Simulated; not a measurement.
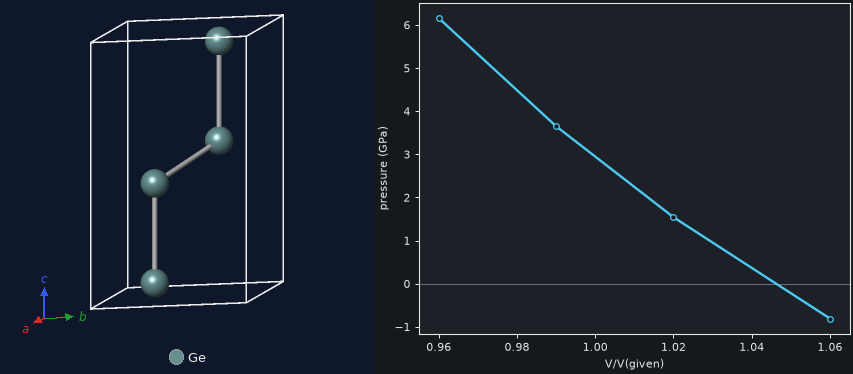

Figure. Pressure against V/V(given) for Ge, space group P6_3/mmc (No. 194). The conventional cell is drawn beside the plot.

V(given) is 22.83 Å³/atom.

The pressure falls from 6.155 GPa at V/V(given) 0.96 to −0.809 GPa at 1.06, and changes sign near 1.05.

Computed with an electronic-structure code: periodic Kohn-Sham DFT of a crystal at fixed atoms, scaled to the stated factor times the given cell; pressure positive in compression. Level: PBE.

- method: frozen-core PAW
- relativity: scalar
- k mesh: 11×11×6
- occupations: Fermi–Dirac
- smearing width: 0.05 eV
- wave cutoff: 420 eV
- PAW set: soft_2

Cell as given: a = 3.998 Å, b = 3.998 Å, c = 6.599 Å, α = 90.00°, β = 90.00°, γ = 120.00°; 4 atoms.

Caveats: no gap: field gradients move with the k mesh; the atomic fractions, and in a volume scan the shape, are frozen while scaling, which makes layered, chain and framework solids too stiff.

Time and hardware: 4 timed runs behind this (inputs of 4 atoms) took 9.9 to 11 s of wall time each, on one thread of Arm Neoverse V1. The hosts were shared, so the times are rough. The program was a development build.
